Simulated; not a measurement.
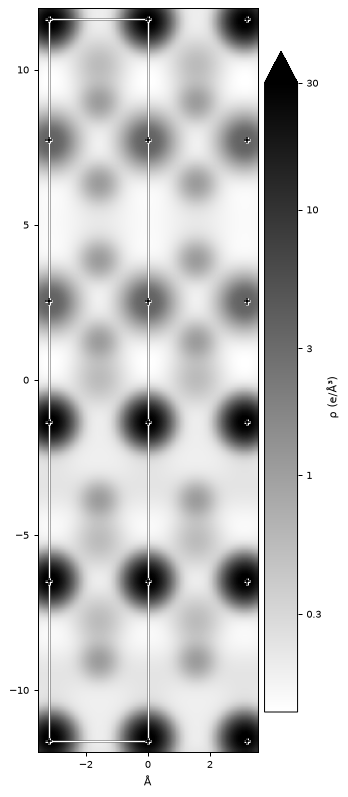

The valence electron density on a plane through atoms (crosses mark nuclei in the plane).

These are results of DFT PBEsol, scalar-relativistic, plane waves, PAW, not measurements.

Candidates:
A. InP (slab), a = 3.86 Å, b = 3.86 Å, c = 22.46 Å, α = 90.00°, β = 90.00°, γ = 90.00°. 
B. Hf3N2, a = 3.20 Å, b = 3.20 Å, c = 23.26 Å, α = 90.00°, β = 90.00°, γ = 120.00°. Space group R-3m; a structure from a database of computed crystals, not necessarily the ambient phase; computed pressure about −2 GPa in this cell.

Which candidate gave the map?

Answer. Candidate B: Hf3N2 on the (100) plane of the conventional cell, which holds Hf and N. Hf–Hf (3.20 Å): ρ is about 0.19 e/Å³ halfway.

Of two timed runs behind this, the shorter took 31 s of wall time and the longer 43 s, on 1 to 2 threads of Intel Xeon 6975P-C (Granite Rapids) or Intel Xeon Platinum 8488C (Sapphire Rapids). Shared hosts; development build.
